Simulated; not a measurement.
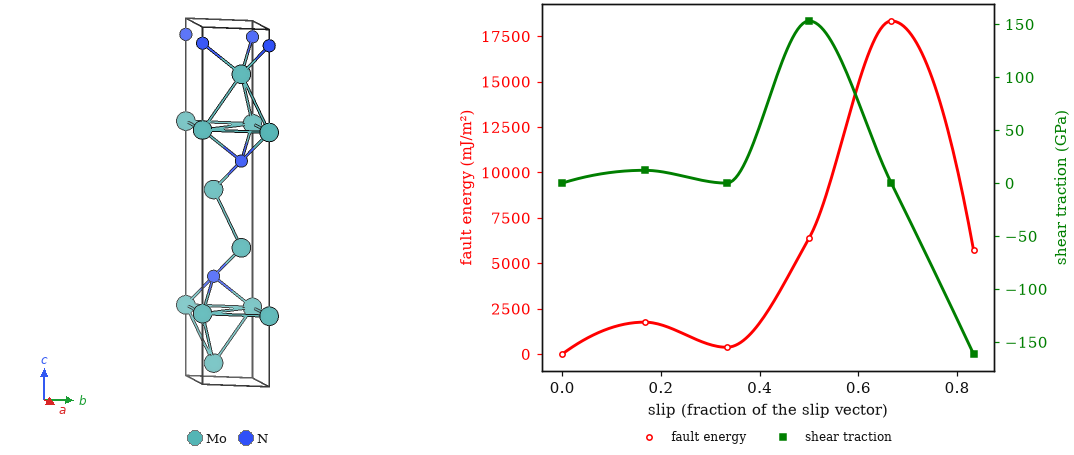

The figure shows the fault energy and shear traction against slip for Mo₂N, space group R-3m (No. 166). The cell is drawn beside the plot.

Starting cell:
```
CELL_PARAMETERS angstrom
-1.44029 -2.49465 0.00000
1.44029 -2.49465 0.00000
0.00000 0.00000 14.97250
ATOMIC_POSITIONS crystal
Mo 0.00000 0.00000 0.19758
Mo 0.33333 0.33333 0.53092
Mo 0.66667 0.66667 0.86425
Mo 0.00000 0.00000 0.71192
Mo 0.33333 0.33333 0.04525
Mo 0.66667 0.66667 0.37858
N 0.00000 0.00000 0.95475
N 0.33333 0.33333 0.28808
N 0.66667 0.66667 0.62142
```

Method: rigid slide of a crystal across a plane by tilting cell vector c, one fault a cell, unrelaxed, by plane-wave density functional theory with PAW datasets, free energies less that of the undisturbed cell; scalar-relativistic. Level: r2SCAN, no spin polarisation.

```tsv
setting	value
wave cutoff	500 eV
k mesh	18×18×3
occupations	Gaussian
smearing width	0.15 eV
k shift	(0, 0, 0) (mesh steps)
start	relaxed
height of the cut	0 (fraction of cell vector c)
slip vector	(1, 1) (multiples of cell vectors a and b)
```

How high is the barrier to slip, and is there a metastable fault?

The highest fault energy among the points, the barrier to rigid slip along this vector, is 18300 mJ/m² at slip 0.667; a local minimum of 374 mJ/m² at slip 0.333 marks a metastable stacking fault.

What does the shear traction do across the range?

It goes from 0 GPa at slip 0.0000 to −161 GPa at 0.8333, not monotonically, with a high of 153 GPa at 0.5000.

Note: atoms far too close at some points of the scan; no spin polarisation, a magnetic state may lie lower.

Time and hardware: 6 of the runs behind this (r2SCAN single point; inputs of 9 atoms) took 20 to 90 s of wall time each (median 76 s), on 2 threads of Intel Xeon 6975P-C (Granite Rapids). Launch command: `dft run input.yaml --threads 2 --pin off --max-ram 5120MiB --backend cpu --events-out ev --progress --plain --runs-dir out`. The hosts were shared with other jobs. The program was a development build.
